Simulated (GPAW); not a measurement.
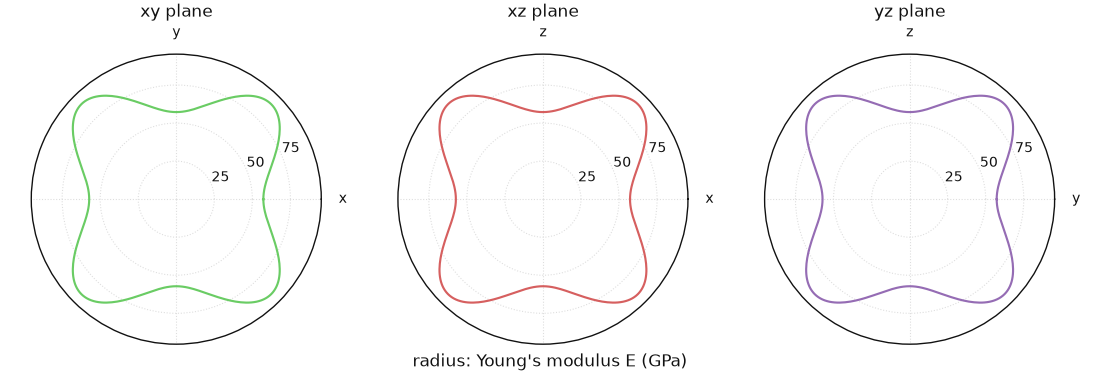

The figure shows the Young's modulus as a function of direction in the xy, xz and yz planes.

Calculation (GPAW 26.7.0): PAW DFT in plane waves, on a grid or in atomic orbitals, no spin polarisation; elastic constants in Voigt order on the axes of the given cell. Level: WC.

### For which of these solids was it computed?
A. InP, F-43m (No. 216), 25.3 Å³/atom
B. HfS₂, P-3m1 (No. 164), 22.2 Å³/atom
C. GaP, P6_3mc (No. 186), 20.6 Å³/atom

A, InP: E along x, y, z: 57.2, 57.2, 57.2 GPa. The others give: HfS₂, E along x, y, z: 137, 137, 16.5 GPa; GaP, E along x, y, z: 138, 138, 171 GPa.

Run times: 3 timed runs behind this (WC elastic-constant; inputs of 2 to 4 atoms) needed 4.7 to 13 min of wall time each, on one thread of Arm Neoverse V1 or Arm Neoverse V2. The hosts were shared with other jobs, which can slow a run.
